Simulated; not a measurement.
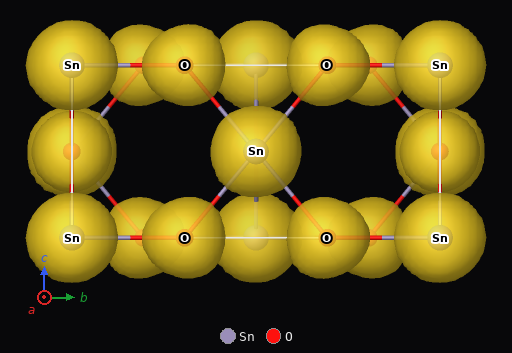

Figure. SnO2. Isosurface of the valence charge density (pseudo) at 1 e/Å³ (yellow), seen along the a axis. Sticks mark near contacts.

Space group Cmmm (the run itself found P2/m); a structure from a database of computed crystals, not necessarily the ambient phase; changed on purpose from its base cell (strain +0.0375 x Voigt [0, 0, 0, 0, 0, 1], atoms carried along).

These are results of DFT LDA, scalar-relativistic, plane waves, PAW, not measurements.

> How is the density connected at this value?

At this value the density breaks into separate islands; it holds about 70 % of the electrons treated as valence (semicore included). It bridges none of the near contacts. It is pinched off along the sampled Sn–O (2.01 Å) and Sn–O (2.07 Å) contacts. On the grid the lowest density along these lines, outside the cores, is 0.75 e/Å³ (Sn–O, 2.01 Å) and 0.66 e/Å³ (Sn–O, 2.07 Å).

> Metal or insulator at this level of theory?

It is gapped, with a Kohn–Sham gap of 1.2 eV on the k-point mesh (the band edges may lie off the mesh, which would make the gap smaller).

Time and hardware: the LDA single point behind this (6 atoms in its input) took 31 s of wall time on one thread of Intel Xeon at 2.5 GHz (Skylake/Cascade Lake), with a peak memory of 0.46 GiB. The host was shared, so the time is rough. The program was a development build.
